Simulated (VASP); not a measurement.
## SiC35: single-point calculation (part 1 of 2)

System: SiC35 (defect cell, 36 atoms in the cell).
Method: Kohn-Sham DFT of a periodic cell, LDA, VASP PAW LDA potentials, recommended, no spin polarisation (VASP 6.6.1).

The structure derives from an entry of the Crystallography Open Database. It belongs to a series of runs on one base structure; here: grid = ENCUT=400 dk=0.45 cell=3x3x2 ISMEAR=0 SIGMA=0.02 LREAL=Auto EDIFF=1e-06.

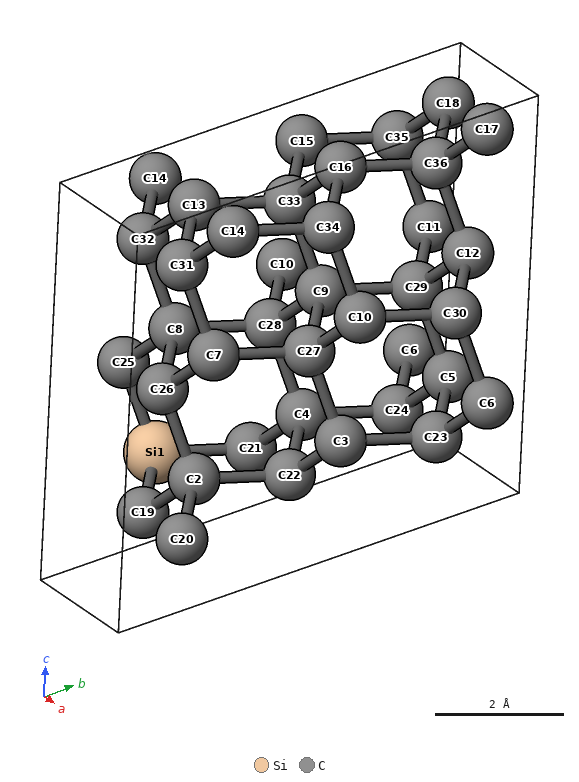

**Figure 1.** The structure (ball-and-stick view of the reduced cell, seen slightly off an axis; atoms are numbered from 1 in the order of the input). Near neighbours in the crystal (not all of them lie inside the picture): Si has 4 C at 1.54 Å; C has 4 C at 1.54 Å; C has 3 C at 1.54 Å and 1 Si at 1.54 Å.

### Results in brief

| quantity | value |
| --- | --- |
| outcome | converged |
| electrons treated | 144 |
| free energy | −352.2022 eV |
| Fermi energy | 10.446 eV |
| gap on the k-point mesh | 3.82 eV |
| pressure | 10.31 GPa |
| largest force (length of the vector) | 12.602 eV/Å |
| hardware | 4 threads of Intel Xeon (Sapphire Rapids), 256 GiB of memory available, shared host |

### Notes

Settings noted for this run: grid = ENCUT=400 dk=0.45 cell=3x3x2 ISMEAR=0 SIGMA=0.02 LREAL=Auto EDIFF=1e-06. The settings depart from the standard set-up of this series, which can bear on the numbers.

### INCAR
```
SYSTEM = SiC35
ALGO = Fast
EDIFF = 1E-6
ENCUT = 400
ISIF = 2
ISMEAR = 0
KPAR = 2
LASPH = .True.
LCHARG = .False.
LREAL = Auto
LWAVE = .False.
NBANDS = 84
NCORE = 1
NELM = 120
PREC = Accurate
SIGMA = 0.02
```

### KPOINTS
```
k-points
0
Gamma
  3 3 4
  0 0 0
```

### POSCAR
```
SiC35
1.0
    0.0000000000      5.3501100000      5.3501100000
    5.3501100000      0.0000000000      5.3501100000
    3.5667400000      3.5667400000      0.0000000000
Si C
1 35
Direct
    0.2500000000      0.2500000000      0.3750000000
    0.2500000000      0.2500000000      0.8750000000
    0.2500000000      0.5833333333      0.3750000000
    0.2500000000      0.5833333333      0.8750000000
    0.2500000000      0.9166666667      0.3750000000
    0.2500000000      0.9166666667      0.8750000000
    0.5833333333      0.2500000000      0.3750000000
    0.5833333333      0.2500000000      0.8750000000
    0.5833333333      0.5833333333      0.3750000000
    0.5833333333      0.5833333333      0.8750000000
    0.5833333333      0.9166666667      0.3750000000
    0.5833333333      0.9166666667      0.8750000000
    0.9166666667      0.2500000000      0.3750000000
    0.9166666667      0.2500000000      0.8750000000
    0.9166666667      0.5833333333      0.3750000000
    0.9166666667      0.5833333333      0.8750000000
    0.9166666667      0.9166666667      0.3750000000
    0.9166666667      0.9166666667      0.8750000000
    0.1666666667      0.1666666667      0.2500000000
    0.1666666667      0.1666666667      0.7500000000
    0.1666666667      0.5000000000      0.2500000000
    0.1666666667      0.5000000000      0.7500000000
    0.1666666667      0.8333333333      0.2500000000
    0.1666666667      0.8333333333      0.7500000000
    0.5000000000      0.1666666667      0.2500000000
    0.5000000000      0.1666666667      0.7500000000
    0.5000000000      0.5000000000      0.2500000000
    0.5000000000      0.5000000000      0.7500000000
    0.5000000000      0.8333333333      0.2500000000
    0.5000000000      0.8333333333      0.7500000000
    0.8333333333      0.1666666667      0.2500000000
    0.8333333333      0.1666666667      0.7500000000
    0.8333333333      0.5000000000      0.2500000000
    0.8333333333      0.5000000000      0.7500000000
    0.8333333333      0.8333333333      0.2500000000
    0.8333333333      0.8333333333      0.7500000000
```

Run as:
```bash
cat potpaw_LDA.64/Si/POTCAR potpaw_LDA.64/C/POTCAR > POTCAR
mpirun -np 4 vasp_std > vasp.out
```

### OSZICAR
```
N       E                     dE             d eps       ncg     rms          rms(c)
DAV:   1     0.409622588590E+03    0.40962E+03   -0.66408E+04  2352   0.136E+03
DAV:   2    -0.336838765705E+03   -0.74646E+03   -0.72010E+03  2944   0.283E+02
DAV:   3    -0.369193340209E+03   -0.32355E+02   -0.32125E+02  2688   0.625E+01
DAV:   4    -0.369997104007E+03   -0.80376E+00   -0.80090E+00  2800   0.994E+00
DAV:   5    -0.370019634468E+03   -0.22530E-01   -0.22504E-01  2704   0.154E+00    0.290E+01
RMM:   6    -0.356172293741E+03    0.13847E+02   -0.13689E+01  2441   0.114E+01    0.168E+01
RMM:   7    -0.352278176695E+03    0.38941E+01   -0.16626E+01  2618   0.129E+01    0.448E+00
RMM:   8    -0.352204285694E+03    0.73891E-01   -0.14871E+00  2585   0.446E+00    0.953E-01
RMM:   9    -0.352206439473E+03   -0.21538E-02   -0.40850E-01  2754   0.192E+00    0.622E-01
RMM:  10    -0.352201845456E+03    0.45940E-02   -0.58518E-02  2679   0.841E-01    0.233E-01
RMM:  11    -0.352202006175E+03   -0.16072E-03   -0.16882E-02  2661   0.394E-01    0.118E-01
RMM:  12    -0.352202217176E+03   -0.21100E-03   -0.24376E-03  2718   0.164E-01    0.520E-02
RMM:  13    -0.352202211706E+03    0.54694E-05   -0.10716E-03  2741   0.925E-02    0.186E-02
RMM:  14    -0.352202222833E+03   -0.11127E-04   -0.18226E-04  2783   0.422E-02    0.131E-02
RMM:  15    -0.352202225393E+03   -0.25594E-05   -0.49654E-05  2779   0.214E-02    0.386E-03
RMM:  16    -0.352202226040E+03   -0.64757E-06   -0.96633E-06  2488   0.102E-02
   1 F= -.35220223E+03 E0= -.35220223E+03  d E =-.994230E-37
```

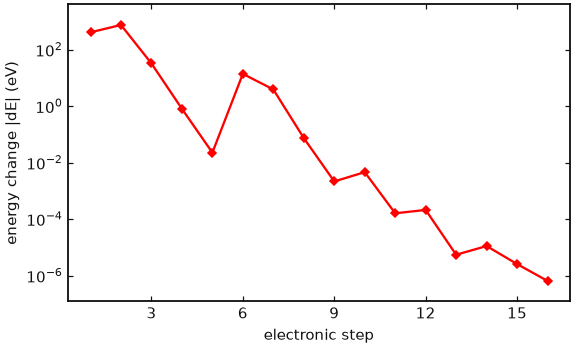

**Figure 2.** Convergence of the self-consistent field: energy change |dE| against the electronic step. It takes 16 electronic steps. The density is held fixed in the first few steps, and dE rises again when its update begins.

### Parts of OUTCAR
```
SYSTEM = SiC35
   EDIFF = 1E-6
   ENCUT = 400
   ISIF = 2
   ISMEAR = 0
   LASPH = .True.
   LREAL = Auto
   NELM = 120
   PREC = Accurate

 Found     14 irreducible k-points:

 Following reciprocal coordinates:
            Coordinates               Weight
  0.000000  0.000000  0.000000      1.000000
  0.333333  0.000000  0.000000      4.000000
  0.333333  0.333333  0.000000      2.000000
 -0.333333  0.333333  0.000000      2.000000
  0.000000  0.000000  0.250000      2.000000
  0.333333  0.000000  0.250000      4.000000
   k-points           NKPTS =     14   k-points in BZ     NKDIM =     14   number of bands    NBANDS=     84
   number of dos      NEDOS =    301   number of ions     NIONS =     36
   total plane-waves  NPLWV =  90000
   dimension x,y,z NGX =    50 NGY =   50 NGZ =   36
   dimension x,y,z NGXF=   100 NGYF=  100 NGZF=   72
   ions per type =               1  35
   NGX,Y,Z   is equivalent  to a cutoff of  10.99, 10.99, 11.86 a.u.
   NGXF,Y,Z  is equivalent  to a cutoff of  21.97, 21.97, 23.73 a.u.
 SYSTEM =  SiC35
   PREC   = accura    normal or accurate (medium, high low for compatibility)
   ISTART =      0    job   : 0-new  1-cont  2-samecut
   ICHARG =      2    charge: 1-file 2-atom 10-const
   ISPIN  =      1    spin polarized calculation?
   LNONCOLLINEAR =      F non collinear calculations
   LSORBIT =      F    spin-orbit coupling
   LASPH  =      T    aspherical Exc in radial PAW
   ENCUT  =  400.0 eV  29.40 Ry    5.42 a.u.  12.34 12.34  8.23*2*pi/ulx,y,z
   NELM   =    120;   NELMIN=  2; NELMDL= -5     # of ELM steps
   EDIFF  = 0.1E-05   stopping-criterion for ELM
   LREAL  =      T    real-space projection
   EDIFFG = 0.1E-04   stopping-criterion for IOM
   NSW    =      0    number of steps for IOM
   IBRION =     -1    ionic relax: 0-MD 1-quasi-New 2-CG
   NFREE  =      0    steps in history (QN), initial steepest desc. (CG)
   ISIF   =      2    stress and relaxation
   ISYM   =      2    0-nonsym 1-usesym 2-fastsym
   POTIM  = 0.5000    time-step for ionic-motion
   TEBEG  =    0.0;   TEEND  =   0.0 temperature during run
   PSTRESS=    0.0 pullay stress
   NELECT =     144.0000    total number of electrons
   NUPDOWN=      -1.0000    fix difference up-down
   EMIN   =  10.00;   EMAX   =-10.00  energy-range for DOS
   EFERMI =   0.00;   METHOD = LEGACY
   ISMEAR =     0;   SIGMA  =   0.02  broadening in eV -4-tet -1-fermi 0-gaus
   EFERMI_NEDOS =   21; number of points for ismear=-14 and -15
   IALGO  =     68    algorithm
   IMIX   =      4    mixing-type and parameters
     AMIX     =   0.40;   BMIX     =  1.00
     AMIX_MAG =   1.60;   BMIX_MAG =  1.00
  volume/ion in A,a.u.               =       5.67        38.28
  Fermi-wavevector in a.u.,A,eV,Ry     =   1.457203  2.753714 28.891161  2.123440
  Thomas-Fermi vector in A             =   2.574032
   LORBIT       =      0    0 simple, 1 ext, 2 COOP (PROOUT), +10 PAW based schemes
   GGA     = CA    functional components
   LHFCALC =     F    Hartree Fock is set to
   AEXX    =    0.0000 exact exchange contribution
   IVDW    =     0    specifies the selected vdW correction
   LEPSILON=     F    determine dielectric tensor
   LRPA    =     F    only Hartree local field effects (RPA)
 non-spin polarized calculation
 RMM-DIIS sequential band-by-band and
 Gauss-broadening in eV      SIGMA  =   0.02
  energy-cutoff  :      400.00
  volume of cell :      204.19
 maximum number of plane-waves:      3726
 NGX is ok and might be reduce to    50
   NGX = 25   NGY = 25   NGZ = 17

 number of electron     144.0000011 magnetization

 Free energy of the ion-electron system (eV)
  ---------------------------------------------------
  ext. energy  EPLUGINS =         0.00000000
  ---------------------------------------------------
  free energy    TOTEN  =      -352.20222604 eV

  energy without entropy =     -352.20222604  energy(sigma->0) =     -352.20222604

 E-fermi :  10.4460     XC(G=0): -13.5479     alpha+bet :-18.6582

 val. band max:       10.2703914999   @ k =   0.0000   0.0000   0.0000
 cond. band min:      14.0856037094   @ k =   0.0000   0.0000   0.0000
 fundamental gap:      3.8152122095
 Fermi energy:        10.4460428911

 k-point     1 :       0.0000    0.0000    0.0000
  band No.  band energies     occupation
      1     -11.1902      2.00000
      2      -8.2451      2.00000
      3      -8.2003      2.00000
      4      -8.1730      2.00000
      5      -8.0470      2.00000
      6      -7.2034      2.00000
      7      -7.1230      2.00000
      8      -6.5302      2.00000
      9      -6.3997      2.00000
     10      -5.3160      2.00000
     11      -4.6315      2.00000
     12      -4.6020      2.00000
     13      -4.5969      2.00000
     14      -4.4076      2.00000
     15      -3.7646      2.00000
     16      -3.6983      2.00000
     17      -3.6019      2.00000
     18      -3.3536      2.00000
     19      -3.1114      2.00000
     20      -1.5711      2.00000
     21      -1.4282      2.00000
     22      -0.7033      2.00000
     23      -0.5653      2.00000
     24      -0.3660      2.00000
     25      -0.2993      2.00000
     26       0.0107      2.00000
     27       0.0481      2.00000
     28       0.0962      2.00000
     29       0.4090      2.00000
     30       0.6748      2.00000
     31       0.6901      2.00000
     32       0.7743      2.00000
     33       0.8599      2.00000
     34       0.8979      2.00000
     35       1.3035      2.00000
     36       2.3105      2.00000
     37       2.3780      2.00000
     38       2.4264      2.00000
     39       2.4334      2.00000
     40       2.5922      2.00000
     41       2.6079      2.00000
     42       3.1509      2.00000
     43       3.4665      2.00000
     44       4.1274      2.00000
     45       4.2455      2.00000
     46       4.4570      2.00000
     47       4.4774      2.00000
     48       4.5035      2.00000
     49       4.5105      2.00000
     50       4.5715      2.00000
     51       4.7968      2.00000
     52       4.7968      2.00000
     53       4.8654      2.00000
     54       4.9944      2.00000
     55       5.0559      2.00000
     56       5.4130      2.00000
     57       5.7420      2.00000
     58       7.1479      2.00000
     59       7.2540      2.00000
     60       7.3849      2.00000
     61       7.4782      2.00000
     62       7.7704      2.00000
     63       7.7852      2.00000
     64       7.7853      2.00000
     65       7.8037      2.00000
     66       7.8161      2.00000
     67       8.1543      2.00000
     68       8.2014      2.00000
     69       8.4586      2.00000
     70      10.2203      2.00000
     71      10.2456      2.00000
     72      10.2704      2.00000
     73      14.0856      0.00000
     74      14.1562      0.00000
     75      14.8957      0.00000
     76      15.1453      0.00000
     77      15.3132      0.00000
     78      15.3284      0.00000
     79      15.7286      0.00000
     80      15.7351      0.00000
     81      15.7547      0.00000
     82      16.1751      0.00000
     83      16.3980      0.00000
     84      17.3488      0.00000

 k-point     2 :       0.3333    0.0000    0.0000
  band No.  band energies     occupation
      1     -10.8483      2.00000
      2      -9.8281      2.00000
      3      -8.4978      2.00000
      4      -8.1504      2.00000
      5      -7.1945      2.00000
      6      -6.4736      2.00000
      7      -6.0449      2.00000
      8      -5.9050      2.00000
      9      -5.8151      2.00000
     10      -5.6651      2.00000
     11      -5.5436      2.00000
     12      -5.3796      2.00000
     13      -5.1705      2.00000
     14      -4.7266      2.00000
     15      -3.5410      2.00000
     16      -3.2720      2.00000
     17      -2.8055      2.00000
     18      -2.5676      2.00000
     19      -2.4621      2.00000
     20      -2.3284      2.00000
     21      -1.9459      2.00000
     22      -1.5610      2.00000
     23      -1.4410      2.00000
     24      -1.2484      2.00000
     25      -1.0989      2.00000
     26      -0.9577      2.00000
     27      -0.6841      2.00000
     28      -0.3225      2.00000
     29       0.0179      2.00000
     30       1.1247      2.00000
     31       1.1714      2.00000
     32       1.4607      2.00000
     33       1.5532      2.00000
     34       1.6270      2.00000
     35       2.1010      2.00000
     36       2.2873      2.00000
     37       2.7382      2.00000
     38       3.0441      2.00000
     39       3.0772      2.00000
     40       3.1876      2.00000
     41       3.3087      2.00000
     42       3.4816      2.00000
     43       3.6389      2.00000
     44       3.7376      2.00000
     45       3.9858      2.00000
     46       4.0479      2.00000
     47       4.3550      2.00000
     48       4.4887      2.00000
     49       4.5418      2.00000
     50       4.7560      2.00000
     51       4.8225      2.00000
     52       5.5630      2.00000
     53       5.6759      2.00000
     54       5.7424      2.00000
     55       5.8328      2.00000
     56       5.9343      2.00000
     57       6.0540      2.00000
     58       6.2164      2.00000
     59       6.3642      2.00000
     60       6.6249      2.00000
     61       6.7233      2.00000
     62       6.8476      2.00000
     63       7.0248      2.00000
     64       7.4788      2.00000
     65       7.5348      2.00000
     66       7.6569      2.00000
     67       7.8875      2.00000
     68       8.3517      2.00000
     69       8.7324      2.00000
     70       8.7841      2.00000
     71       9.7338      2.00000
     72       9.7868      2.00000
     73      14.4775      0.00000
     74      14.7595      0.00000
     75      15.0895      0.00000
     76      15.2521      0.00000
     77      15.4994      0.00000
     78      16.2433      0.00000
     79      16.3598      0.00000
     80      16.4030      0.00000
     81      16.5364      0.00000
     82      16.6735      0.00000
     83      16.8058      0.00000
     84      17.0151      0.00000

 k-point     3 :       0.3333    0.3333    0.0000
  band No.  band energies     occupation
      1     -10.7342      2.00000
      2      -9.3819      2.00000
      3      -9.0870      2.00000
      4      -8.9953      2.00000
      5      -6.6988      2.00000
      6      -6.5197      2.00000
      7      -6.4251      2.00000
      8      -6.0785      2.00000
      9      -5.6051      2.00000
     10      -4.7981      2.00000
     11      -4.7289      2.00000
     12      -4.4250      2.00000
     13      -4.3510      2.00000
     14      -4.2670      2.00000
     15      -4.2432      2.00000
     16      -4.0458      2.00000
     17      -3.8434      2.00000
     18      -3.4899      2.00000
     19      -2.7291      2.00000
     20      -2.0655      2.00000
     21      -2.0216      2.00000
     22      -1.6502      2.00000
     23      -1.2350      2.00000
     24      -1.1803      2.00000
     25      -1.1752      2.00000
     26      -1.0226      2.00000
     27      -0.6075      2.00000
     28      -0.5171      2.00000
     29      -0.2221      2.00000
     30       0.2413      2.00000
     31       0.6101      2.00000
     32       1.2328      2.00000
     33       2.1518      2.00000
     34       2.1918      2.00000
     35       2.3001      2.00000
     36       2.3704      2.00000
     37       2.9974      2.00000
     38       3.1579      2.00000
     39       3.2313      2.00000
     40       3.4139      2.00000
     41       3.4511      2.00000
     42       3.5330      2.00000
     43       3.8291      2.00000
     44       3.9400      2.00000
     45       3.9890      2.00000
     46       4.1083      2.00000
     47       4.1230      2.00000
     48       4.3223      2.00000
     49       4.4672      2.00000
     50       4.5775      2.00000
     51       4.7513      2.00000
     52       5.7412      2.00000
     53       5.8565      2.00000
     54       6.0116      2.00000
     55       6.2650      2.00000
     56       6.3756      2.00000
     57       6.4798      2.00000
     58       6.5106      2.00000
     59       6.6458      2.00000
     60       6.6492      2.00000
     61       6.6677      2.00000
     62       6.7946      2.00000
     63       7.0360      2.00000
     64       7.1457      2.00000
     65       7.2580      2.00000
     66       7.2720      2.00000
     67       7.7353      2.00000
     68       8.6137      2.00000
     69       8.6164      2.00000
     70       8.8832      2.00000
     71       9.2101      2.00000
     72       9.2306      2.00000
     73      14.1960      0.00000
     74      14.5945      0.00000
     75      15.0482      0.00000
     76      15.0778      0.00000
     77      15.2954      0.00000
     78      15.4295      0.00000
     79      15.8298      0.00000
     80      16.0197      0.00000
     81      16.4791      0.00000
     82      16.6569      0.00000
     83      16.7573      0.00000
     84      17.3075      0.00000
```
